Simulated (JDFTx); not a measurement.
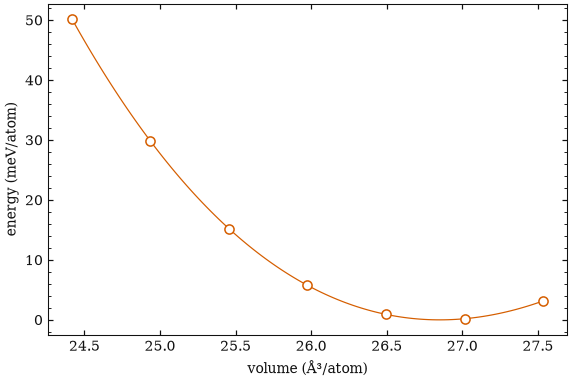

Method: plane-wave DFT, no spin polarisation; energies at scaled volumes of the given cell, shape and fractions fixed, counted from the fit's minimum, third-order Birch-Murnaghan fit (JDFTx 1.7.0 (patched build)). Level: PBE.

k mesh 8×8×4; occupations Fermi–Dirac; smearing width 0.05 eV; potentials PseudoDojo SR PBE 0.5 standard; wave cutoff 1170 eV; density cutoff 9361 eV.

Cell as given: a = 3.760 Å, b = 3.760 Å, c = 6.364 Å, α = 90.00°, β = 90.00°, γ = 120.00°; 3 atoms.

**Figure.** Energy against volume for SnSeS, space group P3m1 (No. 156).

A third-order Birch–Murnaghan fit gives V0 = 26.85 Å³/atom, B0 = 60.8 GPa and B′ = 4.8. The energy is 50.18 meV/atom at volume 24.42 Å³/atom and 3.15 meV/atom at 27.53 Å³/atom; the lowest computed point is at volume 27.01 Å³/atom (0.19 meV/atom), and no other minimum shows.

Note: the atomic fractions, and in a volume scan the shape, are frozen while scaling, which makes layered, chain and framework solids too stiff.
